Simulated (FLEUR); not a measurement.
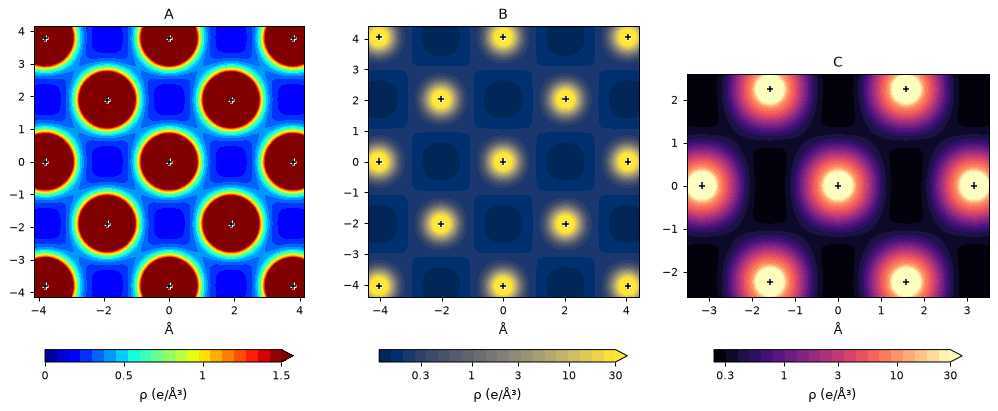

The electron density of 3 systems, each on a plane through atoms (crosses mark nuclei in the plane).

Method: FLEUR, Kohn-Sham DFT of a periodic cell, PBEsol, all-electron.

System 1: Rh, the (010) plane of the conventional cell. Space group Fm-3m.

```
Rh
1.0
     3.79570    0.00000    0.00000
     0.00000    3.79570    0.00000
     0.00000    0.00000    3.79570
Rh
4
Direct
  0.00000 0.00000 0.00000
  0.50000 0.50000 0.00000
  0.50000 0.00000 0.50000
  0.00000 0.50000 0.50000
```

System 2: Al, the (001) plane of the conventional cell. Space group Fm-3m.

```
Al
1.0
     4.04961    0.00000    0.00000
     0.00000    4.04961    0.00000
     0.00000    0.00000    4.04961
Al
4
Cartesian
  0.0000 0.0000 0.0000
  2.0248 2.0248 0.0000
  2.0248 0.0000 2.0248
  0.0000 2.0248 2.0248
```

System 3: Mo, the (101) plane of the conventional cell. Space group Im-3m; a cell that goes back to a database of computed crystals (as listed there, or changed since), not necessarily the ambient phase.

```cif
data_structure
_symmetry_space_group_name_H-M 'P 1'
_symmetry_Int_Tables_number 1
_cell_length_a 3.1676
_cell_length_b 3.1676
_cell_length_c 3.1676
_cell_angle_alpha 90.000
_cell_angle_beta 90.000
_cell_angle_gamma 90.000
_cell_volume 31.78
loop_
_atom_site_label
_atom_site_type_symbol
_atom_site_fract_x
_atom_site_fract_y
_atom_site_fract_z
_atom_site_occupancy
Mo1 Mo 0.00000 0.00000 0.00000 1
Mo2 Mo 0.50000 0.50000 0.50000 1
```

Q: Which map belongs to which system?

A: Panel A is system 1, Rh: the plane holds Rh. Rh–Rh (2.68 Å): the density is about 0.38 e/Å³ at the midpoint. Panel B is system 2, Al: the plane holds Al. Al–Al (2.86 Å): ρ is about 0.2 e/Å³ halfway. Panel C is system 3, Mo: the plane holds Mo. Mo–Mo (2.74 Å): the density is about 0.37 e/Å³ at the midpoint.

Time and hardware: 3 timed runs behind this (PBEsol single point) needed 17 to 52 s of wall time each, on one thread of various Arm Neoverse and Intel Xeon processors. Launch command: `inpgen -f crystal.txt -profile fastHighL; fleur_MPI`. The hosts were shared, so the times are rough.
